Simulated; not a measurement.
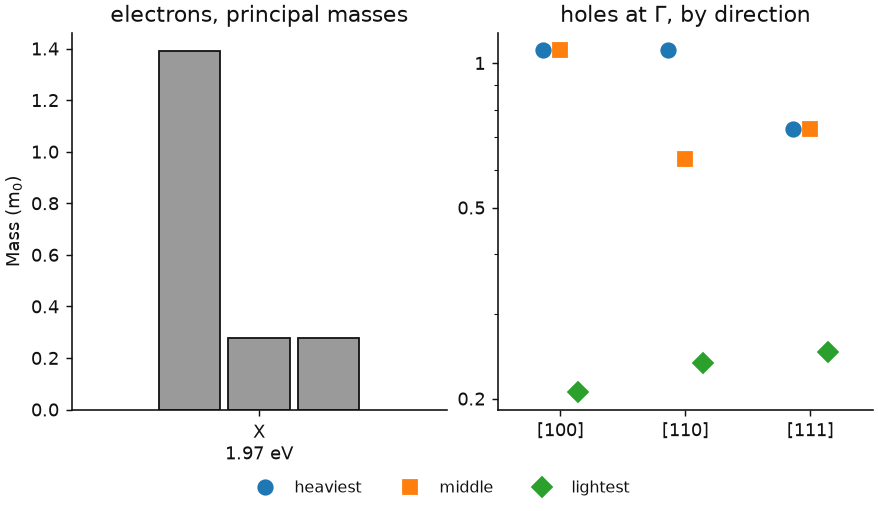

Effective masses at the band extrema of rocksalt CaS, space group Fm-3m, 2 atoms in the primitive cell, in a cell relaxed beforehand (cubic a = 5.564 Å), in units of the free-electron mass, from finite differences of the levels. Left, the three principal masses of each conduction valley, with its energy above the valence top; right, the masses of the bands that meet at the valence top.

LDA, built-in PAW set, no spin polarisation, no spin-orbit coupling, 6×6×6 k mesh, 420 eV cutoff, fixed occupations.

Q: What are the masses of the lowest valley?

A: It lies at X, 1.97 eV above the valence top, with one mass of 1.39 and two of 0.279. Its 3 equivalent valleys give a density-of-states mass N^(2/3) (m1 m2 m3)^(1/3) = 0.991, and averaged over them a conductivity mass 3/(1/m1 + 1/m2 + 1/m3) = 0.38.

Q: How do the hole masses depend on direction?

A: Along [100] 1.07, 1.07 and 0.206; along [110] 1.07, 0.632 and 0.238; along [111] 0.73, 0.73 and 0.25.

The PAW data sets were made with another functional. LDA, GGA and most meta-GGA functionals understate gaps. Without spin-orbit coupling the bands that meet at the top aren't the heavy and light holes of experiment. An understated gap makes light masses too light.

Run time: the run behind this (2 atoms in its input) needed 1.4 s of wall time on one thread of Arm Neoverse V1, with a peak memory of 0.23 GiB. Command: `dft run input.yaml --threads 1 --pin off --max-ram 3072MiB --backend cpu --events-out ev --progress --plain --runs-dir out`. The host was shared, and the program was a development build.
